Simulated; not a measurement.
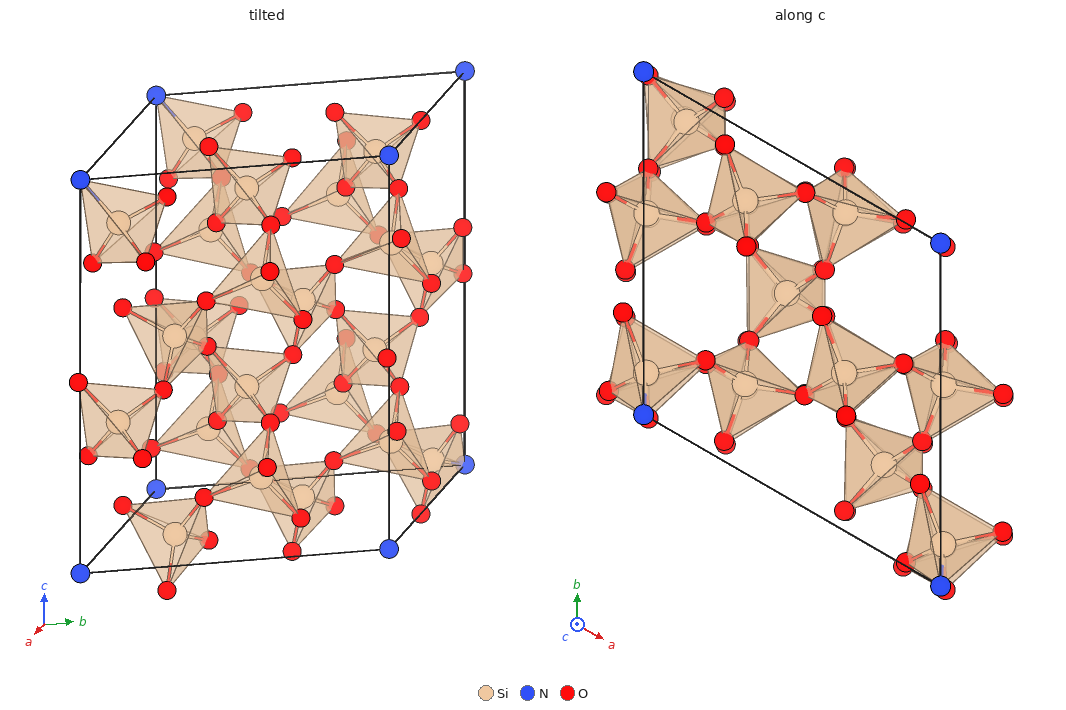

Polyhedral drawing of the structure, looking slightly off an axis and along the c axis. The frame is the simulation cell; atoms at its boundary are shown with their periodic copies. Some neighbours outside the box are added.

Edges and angles: a = 8.51 Å, b = 8.51 Å, c = 10.82 Å, α = 90.00°, β = 90.00°, γ = 120.00°.

Bonds shown: N–Si up to 2.11 Å, O–Si up to 2.05 Å (cut-off distances).

The composition is Si$_{18}$NO$_{35}$.

Q: To which atoms is each O bonded?

A: Two Si in a bent arrangement at about 1.6 to 1.7 Å.

Q: In how many dimensions do the bonds extend?

A: The bonds build a three-dimensional framework.

The cell started as a structure as deposited in the Crystallography Open Database, repeated into a supercell with a point defect put in. The atoms were relaxed in a fixed cell with the program, DFT, PBE, plane-wave PAW, scalar-relativistic.

The run behind this (54 atoms in its input) took 17 min of wall time on one thread of Arm Neoverse V2, with a peak memory of 1.9 GiB. The host was shared, so the time is rough. The program was a development build.
